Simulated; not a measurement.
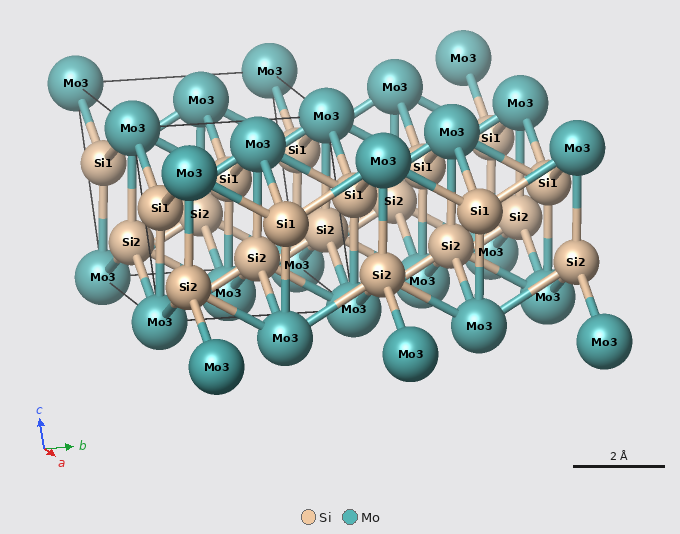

*The structure (ball-and-stick view of the cell 2 times as large as that of the calculation, set on its symmetry axes, repeated 2 × 2 × 1, seen slightly off an axis; atoms are numbered from 1 in the order of the input). An atom can appear more than once, as a periodic image.*

**Run report: MoSi2, band-structure calculation**

The run: band-structure calculation of MoSi2 (C2/m, 3 atoms in the cell). Method and program: DFT, PBEsol, all-electron LAPW, scalar-relativistic, no spin polarisation.

The structure derives from an entry of the Crystallography Open Database. It belongs to a series of runs on one base structure; here: equal xy, yz and zx shear strains of +2 %. Figures and captions count atoms from 1; the log counts them from 0 in places.

Log
```
LAPW: plane waves up to 7.713 Å⁻¹, error target 1.0e-3 eV per atom; small_component_spin mean_spin; Si in spheres of 1.164 Å, 12 of its electrons in bands, Dirac shells []; Mo in spheres of 1.433 Å, 24 of its electrons in bands, Dirac shells [] (how accurate: hamiltonian.pseudopotentials.lapw.basis_error, Limitations)
Engine: dft, aarch64-unknown-linux-gnu
Pseudopotentials: kind: all_electron
Pseudopotential: Si, LAPW, valence charge 12, lapw/all_electron/scalar/gaussian/Si, Koelling and Harmon's equation, gaussian nucleus
Pseudopotential: Mo, LAPW, valence charge 24, lapw/all_electron/scalar/gaussian/Mo, Koelling and Harmon's equation, gaussian nucleus
Functional definition: PBEsol
  exchange = pbesol_x
  correlation = pbesol_c
Crystal: 3 atoms, lattice volume = 40.236 Å³
Basis set: ecut = 226.66184293148206 eV, 309 PW (Γ), FFT grids on a1+a3, a2+a3, a3, exchange–correlation at level 2
Bands: 29, of which v1, the nominal top of the filled ones, is band 24 counted from 1 (23 counted from 0)
Symmetry: 4 space group operations
Space group: C2/m (ITA 12), of the structure as read, at distance tolerance 3.4e-5 Å
k-points: 1098 of 4096
Non-local potential: Si, projectors of the file, none
Non-local potential: Mo, projectors of the file, none
Initial density: superposition of atomic densities (chi_scale 0.1, normalization cell, long waves kept (reshape's long-wave potential 0.00 eV rms))
Initial wavefunctions: plane waves of lowest kinetic energy (no species holds an atomic orbital)
Functional: x = pbesol(κ = 0.804, μ = 0.12345679012345678), c = pbesol(β = 0.046)
iter 1 solved again at ethr=1.87e-3 eV; its pass at ethr=1.00e-1 eV (dr2=8.98e-1 eV) is discarded
SCF iter   1: F=—  HF=-125877.892208 eV  |F-HF|=—  |Δ(HF+E_count)|=         —  Δρ=4.38e-2  dr2=9.00e-1  ethr=1.87e-3  ⟨swp⟩=2.0  Hψ=211432  notcnv=0
preconditioner: auto → Kerker (q_TF=auto, 2.810 Å⁻¹)  [metal: Δε(μ)=0.009 eV  Ē_g=8.543 eV  σ=0.080 eV  W_gap=0.03  n_scr=14 (ndim 8)  ℏωp=21.9 eV  f_vac=0.000  D(μ)=0.51/eV (n_scr^D=0)]
SCF iter   2: F=—  HF=-125877.291279 eV  |F-HF|=—  |Δ(HF+E_count)|=   6.01e-1  Δρ=2.86e-2  dr2=6.41e-1  ethr=1.87e-3  ⟨swp⟩=3.0  Hψ=98570  notcnv=0
SCF iter   3: F=—  HF=-125877.039701 eV  |F-HF|=—  |Δ(HF+E_count)|=   2.52e-1  Δρ=1.43e-2  dr2=6.77e-2  ethr=1.34e-3  ⟨swp⟩=2.0  Hψ=89157  notcnv=0
SCF iter   4: F=—  HF=-125877.013398 eV  |F-HF|=—  |Δ(HF+E_count)|=         —  Δρ=3.76e-3  dr2=9.78e-3  ethr=1.41e-4  ⟨swp⟩=2.0  Hψ=90381  notcnv=0
the basis was enlarged: its passes take 383.4 KiB over the memory plan, 1 of 1 planned eigensolver slots
SCF iter   5: F=—  HF=-125877.012760 eV  |F-HF|=—  |Δ(HF+E_count)|=   6.38e-4  Δρ=2.05e-3  dr2=2.79e-3  ethr=2.04e-5  ⟨swp⟩=2.2  Hψ=89960  notcnv=0
SCF iter   6: F=—  HF=-125877.011346 eV  |F-HF|=—  |Δ(HF+E_count)|=   1.41e-3  Δρ=1.03e-3  dr2=7.30e-4  ethr=5.82e-6  ⟨swp⟩=2.0  Hψ=89539  notcnv=0
iter 7 solved again at ethr=8.11e-8 eV; its pass at ethr=1.52e-6 eV (dr2=3.89e-5 eV) is discarded
SCF iter   7: F=—  HF=-125877.010889 eV  |F-HF|=—  |Δ(HF+E_count)|=   4.57e-4  Δρ=2.37e-4  dr2=3.89e-5  ethr=8.11e-8  ⟨swp⟩=2.0  Hψ=154555  notcnv=0
SCF iter   8: F=—  HF=-125877.010869 eV  |F-HF|=—  |Δ(HF+E_count)|=   2.00e-5  Δρ=3.73e-5  dr2=9.80e-7  ethr=8.11e-8  ⟨swp⟩=2.0  Hψ=89510  notcnv=0
SCF iter   9: F=—  HF=-125877.010869 eV  |F-HF|=—  |Δ(HF+E_count)|=   6.11e-8  Δρ=1.53e-5  dr2=2.15e-7  ethr=2.04e-9  ⟨swp⟩=2.0  Hψ=89510  notcnv=0
SCF iter  10: F=-125877.010869 eV  HF=-125877.010869 eV  |F-HF|=1.06e-8  |Δ(HF+E_count)|=   5.66e-8  Δρ=2.76e-6  dr2=6.34e-9  ethr=4.49e-10  ⟨swp⟩=2.0  Hψ=89510  notcnv=0
SCF 1 converged in 10 iterations: F = -125877.010869 eV  dr2 = 6.34e-9
```

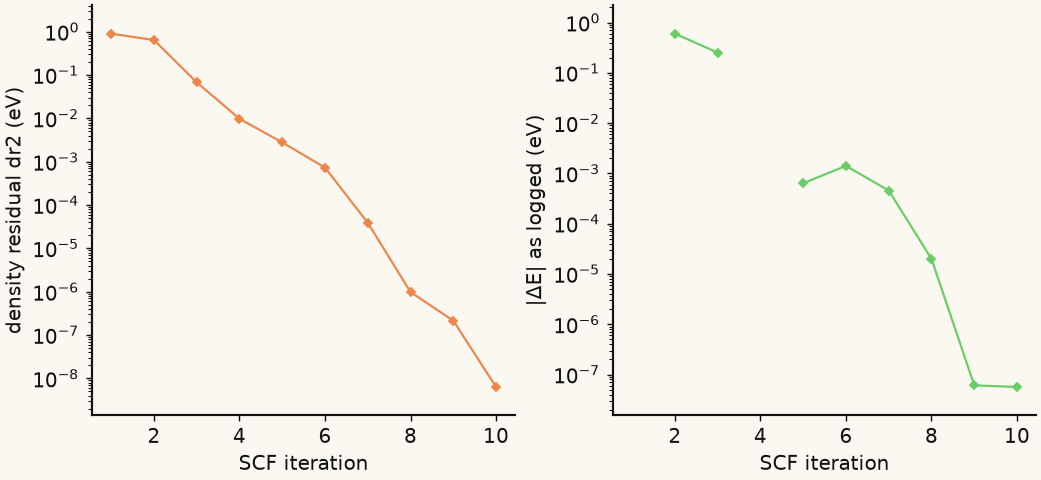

*Convergence of the self-consistent field: density residual dr2 and size of the energy change against the SCF iteration.*

The residual falls at every step.

```
NSCF: frozen V_eff on 41 k-points
SCF converged after 10 iterations
Free energy (F): -125877.010869 eV
Harris-Foulkes:  -125877.010869 eV  (|F-HF|=1.06e-8)
Internal energy: -125877.004445 eV  (E = F + TS)
E sigma→0 (E₀):  -125877.007657 eV
Entropy (-TS):   -0.006424 eV (-2.141 meV/atom)
Fermi energy:    18.021205 eV
--- Per-component energies (eV) ---
  E_band       = -3324.940510
  E_kinetic    = 129903.503818
  E_xc         = -4423.254862
  E_electrostatic = -251357.253401  (all electrons and nuclei)
  E_smearing   = -0.006424  (= −TS)
  E_closure    = 0.000000  (closes the sum)
  E_atoms      = -125851.974525  (free atoms, spherical and without spin; not in F)
  Σ components = -125877.010869   (vs F -125877.010869, Δ=0.00e0)
  Basis errors (estimates in eV, not in F): energy 3.3e-4 per atom: plane waves 2.9e-4 (1.5e-4 summed), levels above the bands 8.0e-30, relativity 1.1e-8, radial functions 3.9e-5, core shells 1.2e-6; eigenvalues (radial functions only) 2.0e-6; not estimated: angular momenta, meshes, grids; target (lapw.basis_error) 1.0e-3; muffin-tin radii Si 1.164 Å, Mo 1.433 Å
--- Forces (eV/Å), atoms counted from 1 ---
  atom   1  Si     0.00832878     0.00832878     0.31921544
  atom   2  Si    -0.00832878    -0.00832878    -0.31921544
  atom   3  Mo    -0.00000000     0.00000000     0.00000000
  max |Σ_I F_I| component: 1.28e-29 eV/Å
--- Stress (GPa, compression-positive) ---
       -1.958088      -3.676466      -3.846182
       -3.676466      -1.958088      -3.846182
       -3.846182      -3.846182      -3.273022
  P = ⅓ Tr σ = -2.3964 GPa (-23.964 kbar)
--- Band table (eV; the first three rows and the last of 1098) ---
  k-point 0: bands = ["-199.3052", "-199.2871", "-199.2742", "-199.2677", "-199.2660", "-115.9885", "-115.9865", "-72.2815", "-72.2771", "-72.2764", "-72.2708", "-72.2641", "-72.2571", "-42.6033", "-16.7940", "-16.6927", "-16.6869", "4.5793", "11.6855", "14.5813", "14.9310", "15.2946", "15.5169", "18.4439", "21.0375", "21.0925", "21.7221", "21.7466", "22.0748"]
  k-point 1: bands = ["-199.3052", "-199.2871", "-199.2742", "-199.2677", "-199.2660", "-115.9885", "-115.9865", "-72.2813", "-72.2773", "-72.2765", "-72.2708", "-72.2640", "-72.2571", "-42.6019", "-16.7921", "-16.7009", "-16.6967", "4.6975", "11.7903", "14.1872", "14.8623", "15.1102", "15.9483", "17.9649", "20.7169", "21.3148", "21.5383", "21.8003", "22.3820"]
  k-point 2: bands = ["-199.3052", "-199.2871", "-199.2742", "-199.2677", "-199.2660", "-115.9884", "-115.9866", "-72.2808", "-72.2780", "-72.2766", "-72.2708", "-72.2637", "-72.2572", "-42.5979", "-16.7868", "-16.7241", "-16.7239", "5.0456", "12.0757", "13.6378", "14.2493", "15.1647", "16.5089", "16.9143", "20.2767", "21.5137", "21.5939", "21.9075", "22.6627"]
  k-point 1097: bands = ["-199.3052", "-199.2871", "-199.2742", "-199.2677", "-199.2660", "-115.9881", "-115.9869", "-72.2817", "-72.2769", "-72.2767", "-72.2705", "-72.2608", "-72.2603", "-42.6027", "-16.8186", "-16.6944", "-16.6886", "6.4084", "8.0342", "14.5018", "15.7337", "17.3379", "17.4279", "17.5360", "17.6119", "18.5802", "22.6517", "23.2011", "23.9255"]
```

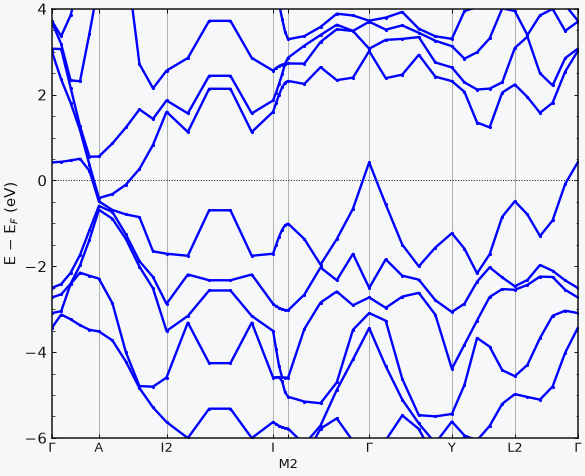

*Band structure along Γ–A–I2–I–M2–Γ–Y–L2–Γ, with energies from the Fermi level.*

Bands cross the Fermi level: a metal at this level of theory.

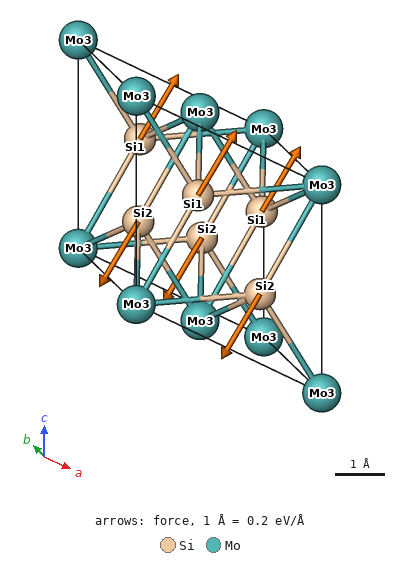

*Forces on the atoms as orange arrows (ball-and-stick view of the cell 2 times as large as that of the calculation, set on its symmetry axes, seen slightly off an axis; atoms are numbered from 1 in the order of the input).*

The largest act on Si1, Si2 (0.32 eV/Å). The geometry is not a stationary point of this energy.

This output came from the following input.

Input
```yaml
crystal:
  lattice:
    - [-1.544695, 1.623305, 3.9305]
    - [1.623305, -1.544695, 3.9305]
    - [1.576695, 1.576695, -3.8985]
  atoms:
    - { symbol: Si, position: [0.333, 0.333, 0.0] }
    - { symbol: Si, position: [0.667, 0.667, 0.0] }
    - { symbol: Mo, position: [0.0, 0.0, 0.0] }
kpoints:
  mp_grid: { grid: [16, 16, 16] }
  band_path:
    path:
      - [0.0, 0.0, 0.0]
      - [0.5, 0.5, -0.5]
      - [0.9090867848, 0.0909132152, -0.5]
      - [0.0909132152, -0.0909132152, -0.5]
      - [0.0, 0.0, -0.5]
      - [0.0, 0.0, 0.0]
      - [0.5, -0.5, 0.0]
      - [0.5, 0.0, -0.5]
      - [0.0, 0.0, 0.0]
    npoints: 5
scf:
  occupations: { method: fermi_dirac, width: 0.08 }
hamiltonian:
  xc: pbesol
  pseudopotentials: { kind: all_electron, lapw: { basis_error: 0.001 } }
output:
  forces: true
  stress: true
  eigenvalues: true
```

Launch command:
```bash
dft run input.yaml --threads 1 --pin off --max-ram 4096MiB --backend cpu --events-out ev --progress --plain --runs-dir out
```

Summary

- outcome: converged
- space group (tolerance 0.01 Å): C2/m (12)
- electrons in bands (core shells apart): 48
- free energy: −125877.0109 eV
- Fermi energy: 18.021 eV
- pressure: −2.40 GPa
- electronic character: metal
- largest force (length of the vector): 0.319 eV/Å
- hardware: 1 thread of Arm Neoverse V1, 112 GiB of memory available, shared host
- wall time: 5.7 min
- peak memory: 3 GiB
